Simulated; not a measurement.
**Run report: CuB24N24, geometry relaxation (part 2 of 4)**

CuB24N24 (defect cell, 49 atoms in the cell); DFT PBE+D3(BJ), scalar-relativistic, plane waves, PAW, spin-polarised; cutoff 420 eV, 2×2×2 k-mesh, Gaussian smearing of 0.01 eV, collinear spins. The structure derives from a Materials Project entry. It belongs to a series of runs on one base structure; here: Cu interstitial, charge +0, atoms relaxed at the host's cell.

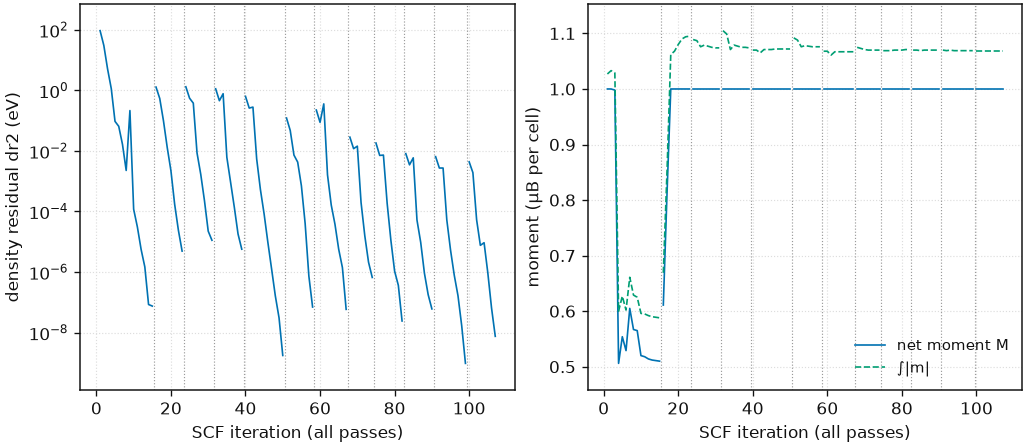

*Convergence of the self-consistent field: density residual dr2 and magnetic moment against the SCF iteration. The dotted lines part the SCF passes of the relaxation: geometry steps, rejected trials and re-solves on a re-selected basis.*

The 12 passes take 7 to 15 iterations each, 107 in all. The net moment starts and ends at 1.0 μB per cell.

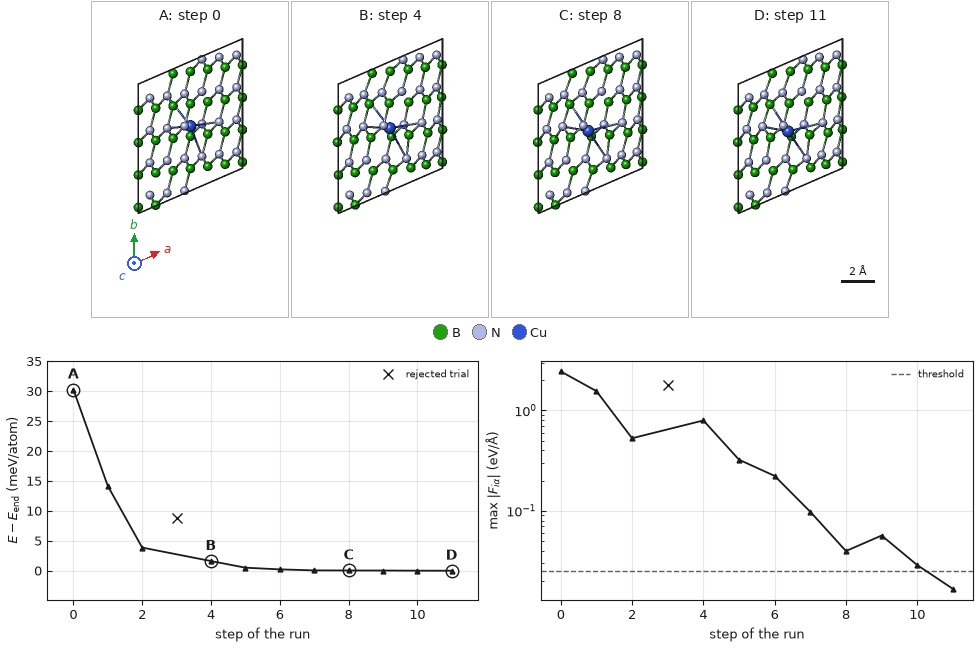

*Frames of the relaxation (ball-and-stick view of the cell of the calculation (origin shifted), along the c axis) above the curves, on which the letters mark them (the first geometry is step 0 here and step 1 in the log).*

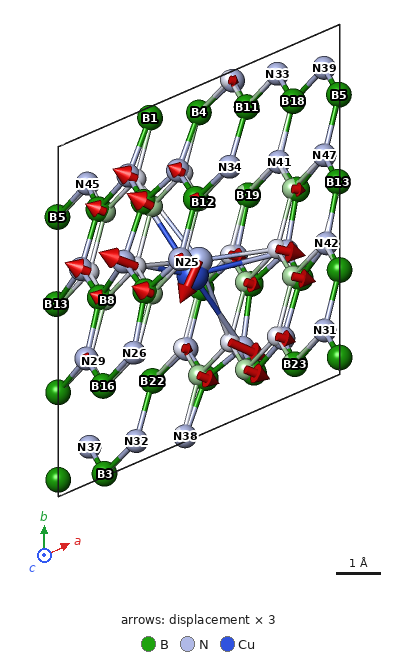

*Start (faint) and end (solid) with the displacements as red arrows, magnified 3 times (ball-and-stick view of the cell of the calculation (origin shifted), along the c axis).*

The atom that moves furthest is Cu49 (0.36 Å). By element the largest moves are Cu 0.36 Å, N 0.35 Å, B 0.24 Å. The lattice vectors keep their values. Distances before and after: N35–Cu49 1.854 → 2.284 Å, N40–Cu49 2.388 → 2.733 Å, N27–Cu49 1.829 → 2.040 Å, N36–Cu49 2.324 → 2.437 Å. Among the angles that change: N27–Cu49–N36 119.6° → 144.0°, B8–N27–Cu49 89.9° → 74.9°, B10–N36–Cu49 128.6° → 114.5°. The energy falls by 30.3 meV per atom in 11 geometry steps. Largest force component: 2.4 eV/Å at the start, 0.017 eV/Å at the end. The line search rejected the trial step at point 3 (counted from 0) and went back. (Atoms are counted from 1 in the order of the input.)

```
SCF converged after 8 iterations
Magnetization: 1.0000 μB (106.0000 up, 105.0000 down)
Absolute magnetization: 1.0733 μB (∫|ρ↑−ρ↓|, with the PAW one-centre terms)
Spin contamination: 0.0023 ħ² per cell (⟨S²⟩ above its minimum at these occupations)
Per-site moments (μB) at R_I (Å): [(0.001883991511610088, 0.5957667012269647), (0.0019227529483794481, 0.5950781015166672), (0.0007801131152185952, 0.5963384546431099), (0.0003685315025302165, 0.5960958014438485), (0.0011060702017897618, 0.5964083658949341), (0.00010714136500306671, 0.5956608019494647), (0.004902643515311064, 0.5956176831153772), (0.010919515960349341, 0.599082123717422), (0.03429859333570846, 0.6017947965550013), (0.005315390229904639, 0.5952125954555371), (0.0004699768158315266, 0.5961237000734725), (0.0007262648019035826, 0.594853526043311), (0.004537937532658239, 0.595194737480747), (0.007009389200262514, 0.5941254064716097), (0.0046792198394023194, 0.5947315009042955), (0.0002566431848307915, 0.596118947837677), (0.0012458384550840655, 0.5951700948649692), (0.000857170654947167, 0.5971211856088953), (0.002235112824084244, 0.5934861743499569), (0.0026316121962212317, 0.5924308283175101), (0.0014175771139498933, 0.5956359073275758), (0.0011352573331200877, 0.5955323012989838), (0.0001508949532630452, 0.5962225212054157), (0.000823279705678049, 0.5967394793989679), (-0.00016012799248499873, 0.5941254064716097), (0.002056833872997474, 0.5956538697903134), (0.03841918322785842, 0.6015643955364849), (0.012080164591159352, 0.5924308283175101), (0.006446368160357472, 0.5956359073275758), (0.003436545723461899, 0.5955323012989838), (0.0005317984196699267, 0.5967347199485219), (0.0015010998322058896, 0.59619937862518), (0.0013028910194761902, 0.5962225212054157), (-0.0003589501063048585, 0.594853526043311), (0.03177759692578585, 0.5983879910012423), (0.04436363861047179, 0.5952125954555371), (0.00024200209738860118, 0.596118947837677), (0.0005044077831972123, 0.5957667012269647), (0.0023284052363623515, 0.5964083658949341), (0.0030959152672255966, 0.5976760680373764), (0.002966131094367984, 0.5966222490579364), (-3.0095058020744048e-5, 0.5947315009042955), (-0.0006716113529198032, 0.5989067293433338), (-8.056905376425896e-5, 0.5951700948649692), (0.0005374214062729948, 0.5950781015166672), (0.001231241217764316, 0.5956608019494647), (-0.0006172048888930452, 0.5956176831153772), (0.010991955852323952, 0.595194737480747), (0.06307292723176189, 0.8413536495757794)]
Free energy (F): -19645.619577 eV
Harris-Foulkes:  -19645.619577 eV  (|F-HF|=7.86e-10)
Internal energy: -19645.619577 eV  (E = F + TS)
E sigma→0 (E₀):  -19645.619577 eV
Fermi energy:    8.907332 eV
--- Per-component energies (eV) ---
  E_band       = -871.651182
  E_kinetic    = 4706.652868
  E_local      = -14503.926526  (includes V_loc(G=0)·N_el)
  E_nonlocal   = 1784.414541
  E_hartree    = 5507.430368
  E_xc         = -2303.247388
  E_vxc        = -2862.460727  (∫ρ·V_xc dr)
  E_paw        = -6632.218967  (= ΣΔE_a)
  E_vpaw       = -1011.197109  (= ΣTr[D̂ρ^β])
  E_aug_tail   = 0.002680  (compensation charges beyond the density's cutoff)
  E_ewald      = -8197.267422
  E_disp       = -7.459731  (pairwise vdW)
  E_smearing   = -0.000000  (= −TS)
  E_closure    = -0.000000  (closes the sum)
  Σ components = -19645.619577   (vs F -19645.619577, Δ=0.00e0)
--- Forces (eV/Å), atoms counted from 1 ---
  atom   1  B     -0.00939356    -0.00414915     0.00663420
  atom   2  B     -0.00493863    -0.01670768    -0.00986888
  atom   3  B     -0.00216338    -0.00545356     0.00149703
  atom   4  B      0.00193390    -0.00657454     0.00298028
  atom   5  B      0.00308126    -0.00521991     0.00446408
  atom   6  B      0.01056400    -0.00966229     0.00246233
  atom   7  B      0.00852682     0.00636492    -0.00969130
  atom   8  B      0.01164764     0.00543824    -0.00668942
  atom   9  B      0.01500146     0.00332237    -0.01235724
  atom  10  B      0.01464658     0.00025841    -0.00704890
  atom  11  B     -0.00118028     0.00395035    -0.00126083
  atom  12  B     -0.00537032     0.00776666    -0.00767449
  atom  13  B     -0.00016704     0.00153002     0.00725914
  atom  14  B      0.00213609     0.00287207     0.00775915
  atom  15  B     -0.01350858     0.00160794    -0.00106007
  atom  16  B      0.00654111     0.00164588    -0.00628268
  atom  17  B     -0.00569964    -0.01336302     0.00223042
  atom  18  B     -0.00235126     0.00283608     0.00326492
  atom  19  B     -0.00452695    -0.01093273    -0.00278545
  atom  20  B     -0.00491886    -0.00531851    -0.00031015
  atom  21  B      0.00288377    -0.00415747     0.00797929
  atom  22  B     -0.00932517     0.00533052     0.00368451
  atom  23  B      0.00053831    -0.00531219    -0.00478093
  atom  24  B      0.00679379    -0.00077960     0.00195819
  atom  25  N      0.00049074    -0.00557608     0.00148606
  atom  26  N     -0.00027116    -0.00430789    -0.00669801
  atom  27  N     -0.01349211    -0.00275895    -0.00169372
  atom  28  N      0.00019373     0.00778848    -0.00090168
  atom  29  N     -0.00067474    -0.01003893     0.00270835
  atom  30  N      0.00516447    -0.00307388     0.00080596
  atom  31  N      0.00205656     0.00303515    -0.00155529
  atom  32  N      0.00456550     0.00651649     0.00019184
  atom  33  N      0.00351157     0.00854212    -0.00347121
  atom  34  N      0.00007027     0.00365989     0.00563877
  atom  35  N     -0.00711564    -0.00271177     0.00869779
  atom  36  N     -0.00979770     0.00808538     0.01094251
  atom  37  N      0.00269866     0.00069552     0.00606856
  atom  38  N      0.00470734     0.00316344    -0.00186993
  atom  39  N     -0.00185829     0.00150929    -0.00202605
  atom  40  N     -0.00077378     0.01616843    -0.00294195
  atom  41  N     -0.00771899    -0.00821413     0.00272985
  atom  42  N     -0.00277890    -0.00385725    -0.00622087
  atom  43  N      0.00127854     0.00674205     0.01016732
  atom  44  N     -0.00665375     0.00380674    -0.00039959
  atom  45  N      0.00690996     0.00454132     0.00278863
  atom  46  N     -0.00695530     0.00671762     0.00203650
  atom  47  N      0.00411739    -0.00301058     0.00425402
  atom  48  N      0.00237657     0.00228197     0.00120695
  atom  49  Cu    -0.00080449     0.00499947    -0.01431681
  max |Σ_I F_I| component: 8.81e-6 eV/Å
--- Band table (eV; the first three rows and the last of 8) ---
  k-point 0 ↑: bands = ["-105.0919", "-62.6521", "-62.4784", "-62.3669", "-12.3665", "-12.0151", "-11.5010", "-11.4060", "-11.2852", "-11.0849", "-10.9982", "-10.9601", "-10.8711", "-10.8513", "-9.8754", "-9.7333", "-9.6575", "-9.6196", "-9.5938", "-9.4909", "-9.4107", "-9.3614", "-9.2492", "-9.2218", "-9.1929", "-9.1704", "-8.7626", "-8.7272", "-3.5495", "-3.5217", "-3.0435", "-2.9154", "-2.8159", "-2.8091", "-2.7708", "-2.7205", "-2.6585", "-2.6312", "-1.9517", "-1.9115", "-1.8767", "-1.8519", "-1.2352", "-1.1832", "-0.9739", "-0.3050", "-0.2739", "-0.1908", "-0.1591", "-0.0936", "-0.0599", "-0.0029", "0.0217", "0.0510", "0.0680", "0.0905", "0.1103", "0.2220", "0.2662", "0.5779", "0.9321", "0.9666", "1.1009", "1.2281", "1.2491", "1.2991", "1.3428", "1.4185", "1.4689", "1.5915", "1.6285", "1.9775", "2.1002", "2.1211", "2.1658", "2.1835", "2.2586", "2.3870", "2.4219", "2.4385", "2.4770", "2.5674", "2.8639", "3.1542", "3.2779", "3.4194", "3.4669", "3.4840", "3.5858", "3.7398", "3.7635", "3.8288", "3.9490", "4.1742", "4.2660", "4.3381", "4.5296", "4.6449", "4.7537", "4.8451", "4.9658", "5.0114", "5.2524", "5.4042", "5.5052", "8.6730", "9.9393", "10.1208", "10.1958", "10.2698", "10.4823", "10.6712", "10.7364", "10.8936", "10.9496", "11.1499", "11.2913", "11.4827", "11.5199", "11.6514", "12.0063", "12.6128", "12.7410", "13.2178", "13.2975", "13.7291", "13.8073", "13.9030", "14.4407", "14.7418", "14.8840", "14.9894", "15.0365", "15.1802", "15.2374", "15.4161", "15.4641", "15.6263", "15.6982", "15.7172", "15.8055", "15.8829", "15.9077", "16.1916", "16.4223", "16.6545", "16.6963", "16.7803", "16.9007", "16.9501", "17.0467", "17.1484", "17.2157", "17.2480", "17.3205", "17.3735"]
  k-point 1 ↑: bands = ["-105.0919", "-62.6521", "-62.4784", "-62.3669", "-12.2181", "-11.9738", "-11.8460", "-11.6888", "-11.4261", "-11.1364", "-10.6582", "-10.5449", "-10.4917", "-10.3420", "-10.2466", "-10.1516", "-9.9559", "-9.8777", "-9.7390", "-9.6670", "-9.4327", "-9.3548", "-9.1914", "-9.1360", "-9.0055", "-8.9136", "-8.7245", "-8.6791", "-3.2959", "-3.1442", "-3.1337", "-3.0404", "-2.9959", "-2.8961", "-2.7819", "-2.6577", "-2.5160", "-2.4173", "-2.2401", "-2.1743", "-1.7805", "-1.6406", "-1.4940", "-1.3733", "-0.9855", "-0.9203", "-0.7975", "-0.6924", "-0.5780", "-0.3999", "-0.3213", "0.0138", "0.3729", "0.4300", "0.5039", "0.6810", "0.7276", "0.7740", "0.7896", "0.8414", "0.8516", "1.0266", "1.0430", "1.1050", "1.2607", "1.3381", "1.3928", "1.4339", "1.4866", "1.5223", "1.5402", "1.8123", "2.0523", "2.1351", "2.1511", "2.2167", "2.2355", "2.2662", "2.3556", "2.6267", "2.7007", "2.7389", "2.9316", "3.0057", "3.0772", "3.0952", "3.2313", "3.3282", "3.4994", "3.5850", "3.7801", "3.8604", "4.1073", "4.1803", "4.2206", "4.3713", "4.4927", "4.6889", "4.7294", "4.8795", "4.9983", "5.0723", "5.1815", "5.3850", "5.6170", "8.7228", "9.6620", "10.0390", "10.1046", "10.1822", "10.3852", "10.4255", "10.7574", "11.0241", "11.1448", "11.4152", "11.5719", "11.6443", "11.7937", "11.9925", "12.2216", "12.4954", "12.6080", "12.8133", "12.8630", "12.9749", "13.8293", "13.9887", "14.2286", "14.5112", "14.6475", "14.7612", "14.9198", "15.0637", "15.3435", "15.6042", "15.6947", "15.8080", "15.9901", "16.0628", "16.1441", "16.2792", "16.3868", "16.4919", "16.5806", "16.6464", "16.6798", "16.7450", "16.8385", "17.0020", "17.0175", "17.1004", "17.1327", "17.1982", "17.3181", "17.3698"]
```

Run time: a run of the PBE+D3(BJ) relaxation behind this (49 atoms in its input) took 8.1 min of wall time on 4 threads of Arm Neoverse V1, with a peak memory of 1.8 GiB. Command: `dft run input.yaml --threads 4 --pin off --max-ram 6144MiB --backend cpu --events-out ev --progress --plain --runs-dir out`. The machine was shared, so the time is rough. The program was a development build.
